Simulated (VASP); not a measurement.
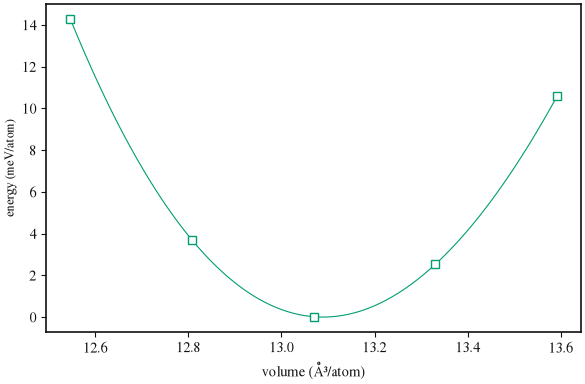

The figure shows the energy against volume for KTaO₃, space group Pm-3m (No. 221).

Structure:
```
CELL_PARAMETERS angstrom
4.02783 0.00000 0.00000
0.00000 4.02783 0.00000
0.00000 0.00000 4.02783
ATOMIC_POSITIONS crystal
Ta 0.00000 0.00000 0.00000
K 0.50000 0.50000 0.50000
O 0.00000 0.00000 0.50000
O 0.00000 0.50000 0.00000
O 0.50000 0.00000 0.00000
```

Calculation (VASP 6.6.1): plane-wave DFT, no spin polarisation; energies at scaled volumes of the given cell, shape and fractions fixed, counted from the fit's minimum, third-order Birch-Murnaghan fit. Level: PBE.

k mesh 6×6×6; occupations Gaussian; smearing width 0.02 eV; potentials VASP PAW PBE potentials, recommended; wave cutoff 520 eV.

From this curve and the settings, what does the calculation give for the pressure at the same points?

The pressure falls from 8.57 GPa at volume 12.55 Å³/atom to −6.70 GPa at 13.59 Å³/atom, and changes sign near 13.08 Å³/atom.

```
volume (Å³/atom)  pressure (GPa)
           12.55            8.57
           12.81            4.10
           13.07            0.10
           13.33           -3.49
           13.59           -6.70
```

Cost: 6 timed runs behind this (PBE equation of state; inputs of 5 atoms) took 24 s to 2.4 min of wall time each (median 29 s), on 2 MPI ranks of Intel Xeon Platinum 8375C (Ice Lake). Launch command: `mpirun -np 2 vasp_std > vasp.out`. The hosts were shared with other jobs.
